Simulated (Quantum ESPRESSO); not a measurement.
**Run report: Cr, relaxation of cell and atoms (part 2 of 2)**

The same run, continued: Cr (P6₃/mmc, 2 atoms in the cell); Kohn-Sham DFT of a periodic cell, PBEsol with D3(BJ), GBRV 1.5 PBEsol, spin-polarised (Quantum ESPRESSO 7.5); cutoff 612.26 eV, 11×11×6 k-mesh, fermi-dirac of 0.05 eV, collinear spins. The structure derives from an entry of the Crystallography Open Database.

Geometry of the input (Å; fractional positions):
```
2.7140  0.0000  0.0000
-1.3570  2.3504  0.0000
0.0000  0.0000  4.4100
Cr 0.6667  0.3333  0.7500
Cr 0.3333  0.6667  0.2500
```

**Log, continued**
```
     total energy              =    -350.70949312 Ry
     estimated scf accuracy    <       0.01830920 Ry

     total magnetization       =     3.26 Bohr mag/cell
     absolute magnetization    =     3.26 Bohr mag/cell

     iteration #  7     ecut=    45.00 Ry     beta= 0.30
     Davidson diagonalization with overlap
     ethr =  3.48E-05,  avg # of iterations =  1.5

     negative rho (up, down):  0.000E+00 3.423E-03

     total energy              =    -350.71442619 Ry
     estimated scf accuracy    <       0.00122613 Ry

     total magnetization       =     2.80 Bohr mag/cell
     absolute magnetization    =     2.80 Bohr mag/cell

     iteration #  8     ecut=    45.00 Ry     beta= 0.30
     Davidson diagonalization with overlap
     ethr =  4.38E-06,  avg # of iterations =  1.7

     negative rho (up, down):  0.000E+00 3.306E-03

     total energy              =    -350.71522978 Ry
     estimated scf accuracy    <       0.00054019 Ry

     total magnetization       =     2.57 Bohr mag/cell
     absolute magnetization    =     2.57 Bohr mag/cell

     iteration #  9     ecut=    45.00 Ry     beta= 0.30
     Davidson diagonalization with overlap
     ethr =  1.93E-06,  avg # of iterations =  1.1

     negative rho (up, down):  0.000E+00 2.803E-03

     total energy              =    -350.71530282 Ry
     estimated scf accuracy    <       0.00046612 Ry

     total magnetization       =     2.51 Bohr mag/cell
     absolute magnetization    =     2.52 Bohr mag/cell

     iteration # 10     ecut=    45.00 Ry     beta= 0.30
     Davidson diagonalization with overlap
     ethr =  1.66E-06,  avg # of iterations =  1.7

     negative rho (up, down):  0.000E+00 2.464E-03

     total energy              =    -350.71589706 Ry
     estimated scf accuracy    <       0.00016968 Ry

     total magnetization       =     2.27 Bohr mag/cell
     absolute magnetization    =     2.27 Bohr mag/cell

[... 95 further cycles ...]
     iteration #  5     ecut=    45.00 Ry     beta= 0.30
     Davidson diagonalization with overlap
     ethr =  3.90E-05,  avg # of iterations =  2.0

     negative rho (up, down):  1.260E-03 1.260E-03

     total energy              =    -350.78113950 Ry
     estimated scf accuracy    <       0.00116550 Ry

     total magnetization       =     0.00 Bohr mag/cell
     absolute magnetization    =     0.00 Bohr mag/cell

     iteration #  6     ecut=    45.00 Ry     beta= 0.30
     Davidson diagonalization with overlap
     ethr =  4.16E-06,  avg # of iterations =  1.4

     negative rho (up, down):  1.254E-03 1.254E-03

     total energy              =    -350.78128318 Ry
     estimated scf accuracy    <       0.00003646 Ry

     total magnetization       =     0.00 Bohr mag/cell
     absolute magnetization    =     0.00 Bohr mag/cell

     iteration #  7     ecut=    45.00 Ry     beta= 0.30
     Davidson diagonalization with overlap
     ethr =  1.30E-07,  avg # of iterations =  2.0

     negative rho (up, down):  1.251E-03 1.251E-03

     total energy              =    -350.78129015 Ry
     estimated scf accuracy    <       0.00000127 Ry

     total magnetization       =     0.00 Bohr mag/cell
     absolute magnetization    =     0.00 Bohr mag/cell

     iteration #  8     ecut=    45.00 Ry     beta= 0.30
     Davidson diagonalization with overlap
     ethr =  4.54E-09,  avg # of iterations =  1.8

     negative rho (up, down):  1.248E-03 1.248E-03

     total energy              =    -350.78128895 Ry
     estimated scf accuracy    <       0.00000349 Ry

     total magnetization       =     0.00 Bohr mag/cell
     absolute magnetization    =     0.00 Bohr mag/cell

     iteration #  9     ecut=    45.00 Ry     beta= 0.30
     Davidson diagonalization with overlap
     ethr =  4.54E-09,  avg # of iterations =  2.0

     negative rho (up, down):  1.247E-03 1.247E-03

     total energy              =    -350.78128940 Ry
     estimated scf accuracy    <       0.00000008 Ry

     total magnetization       =     0.00 Bohr mag/cell
     absolute magnetization    =     0.00 Bohr mag/cell

     iteration # 10     ecut=    45.00 Ry     beta= 0.30
     Davidson diagonalization with overlap
     ethr =  2.71E-10,  avg # of iterations =  2.1

     negative rho (up, down):  1.248E-03 1.248E-03

     total energy              =    -350.78128943 Ry
     estimated scf accuracy    <          4.2E-09 Ry

     total magnetization       =     0.00 Bohr mag/cell
     absolute magnetization    =     0.00 Bohr mag/cell

     iteration # 11     ecut=    45.00 Ry     beta= 0.30
     Davidson diagonalization with overlap
     ethr =  1.49E-11,  avg # of iterations =  1.7

     negative rho (up, down):  1.248E-03 1.248E-03

     total energy              =    -350.78128944 Ry
     estimated scf accuracy    <          1.6E-11 Ry

     total magnetization       =     0.00 Bohr mag/cell
     absolute magnetization    =     0.00 Bohr mag/cell

     iteration # 12     ecut=    45.00 Ry     beta= 0.30
     Davidson diagonalization with overlap
     ethr =  1.00E-13,  avg # of iterations =  2.2

     negative rho (up, down):  1.248E-03 1.248E-03

     total energy              =    -350.78128944 Ry
     estimated scf accuracy    <          3.2E-11 Ry

     total magnetization       =     0.00 Bohr mag/cell
     absolute magnetization    =     0.00 Bohr mag/cell

     iteration # 13     ecut=    45.00 Ry     beta= 0.30
     Davidson diagonalization with overlap
     ethr =  1.00E-13,  avg # of iterations =  1.0

     negative rho (up, down):  1.248E-03 1.248E-03

     total energy              =    -350.78128944 Ry
     estimated scf accuracy    <          9.2E-12 Ry

     total magnetization       =     0.00 Bohr mag/cell
     absolute magnetization    =     0.00 Bohr mag/cell

     iteration # 14     ecut=    45.00 Ry     beta= 0.30
     Davidson diagonalization with overlap
     ethr =  1.00E-13,  avg # of iterations =  1.0

     negative rho (up, down):  1.248E-03 1.248E-03

     Magnetic moment per site  (integrated on atomic sphere of radius R)
     atom   1 (R=0.370)  charge= 12.1984  magn=  0.0000
     atom   2 (R=0.370)  charge= 12.1984  magn=  0.0000

     End of self-consistent calculation

     Number of k-points >= 100: set verbosity='high' to print the bands.

     the Fermi energy is    19.7584 ev

!    total energy              =    -350.78128944 Ry
     estimated scf accuracy    <          4.5E-13 Ry
     smearing contrib. (-TS)   =      -0.00150153 Ry
     internal energy E=F+TS    =    -350.77978791 Ry

     The total energy is F=E-TS. E is the sum of the following terms:
     one-electron contribution =    -111.75816657 Ry
     hartree contribution      =      72.51246632 Ry
     xc contribution           =     -44.51147218 Ry
     ewald contribution        =    -266.96169196 Ry
     DFT-D3 Dispersion         =      -0.06092352 Ry

     total magnetization       =     0.00 Bohr mag/cell
     absolute magnetization    =     0.00 Bohr mag/cell

     convergence has been achieved in  14 iterations

     negative rho (up, down):  1.248E-03 1.248E-03

     Forces acting on atoms (cartesian axes, Ry/au):

     atom    1 type  1   force =     0.00000000    0.00000000    0.00000000
     atom    2 type  1   force =    -0.00000000   -0.00000000   -0.00000000

     Total force =     0.000000     Total SCF correction =     0.000000

     Computing stress (Cartesian axis) and pressure

     negative rho (up, down):  1.248E-03 1.248E-03
          total   stress  (Ry/bohr**3)                   (kbar)     P=       -1.01
  -0.00000807  -0.00000000   0.00000000           -1.19       -0.00        0.00
   0.00000000  -0.00000807  -0.00000000            0.00       -1.19       -0.00
   0.00000000  -0.00000000  -0.00000435            0.00       -0.00       -0.64

=------------------------------------------------------------------------------=
   JOB DONE.
=------------------------------------------------------------------------------=
```

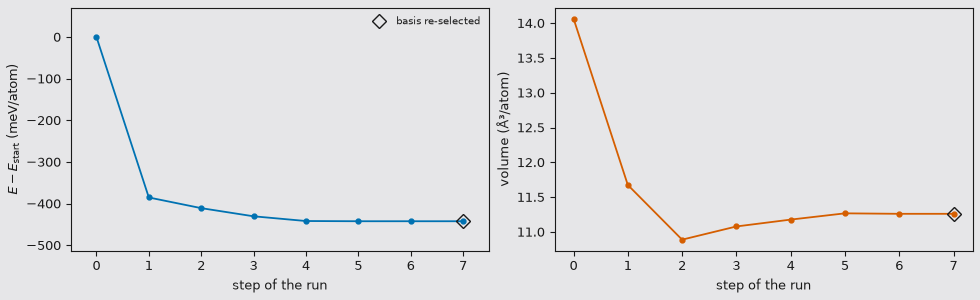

*Progress of the relaxation, step by step (steps are counted from 0).*

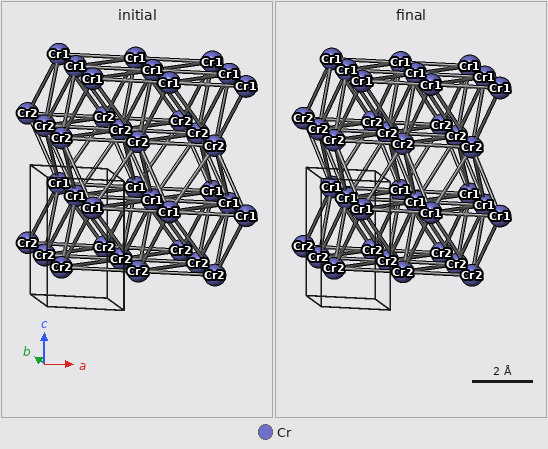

*Before (left) and after (right) the relaxation, at one scale (ball-and-stick view of the cell of the calculation, repeated 3 × 3 × 2, seen slightly off an axis).*

After 6 geometry steps the energy has fallen by 442 meV per atom. All forces vanish by symmetry, so only the cell relaxes. No atom moves by more than 0.005 Å relative to the cell. The drawn cell changes as follows: a = b 2.714 → 2.440 Å (−10.1 %), c 4.410 → 4.367 Å (−1.0 %); the volume changes by −19.9 %. Among the contacts that change: Cr1–Cr1 2.714 → 2.440 Å, Cr1–Cr2 2.705 → 2.599 Å. The space group stays P6_3/mmc (No. 194). (Atoms are counted from 1 in the order of the input.)

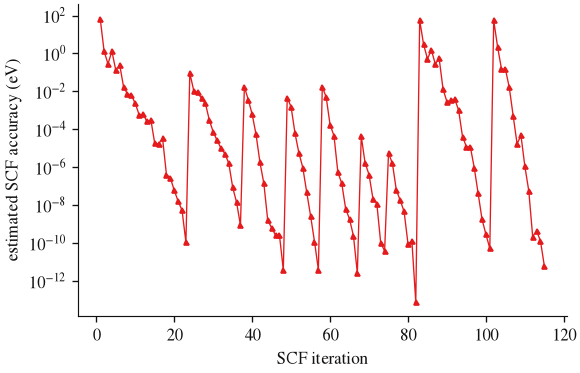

*Convergence of the self-consistent field: estimated SCF accuracy against the iteration.*

The field takes 115 iterations in all.

**Key numbers**

| quantity | value |
| --- | --- |
| outcome | converged |
| space group (tolerance 0.01 Å) | P6₃/mmc (194) |
| electrons treated | 28 |
| free energy | −4772.6226 eV |
| Fermi energy | 19.758 eV |
| gap on the k-point mesh | none (metallic) |
| net moment of the cell | 0.00 μB |
| integrated absolute moment | 0.00 μB |
| pressure | −0.10 GPa |
| final volume | 22.52 Å³ |
| largest force (length of the vector) at the end | under 0.001 eV/Å |
| final cell | a = 2.440 Å, b = 2.440 Å, c = 4.367 Å, α = 90.00°, β = 90.00°, γ = 120.00° |
| wall time | 3.6 min (CPU time 7.2 min) |
| peak memory | 0.24 GiB |

**Remarks**

Notes on the run: negative rho.

Hardware used: 2 MPI ranks of Arm Neoverse V2. The host was shared with other jobs.
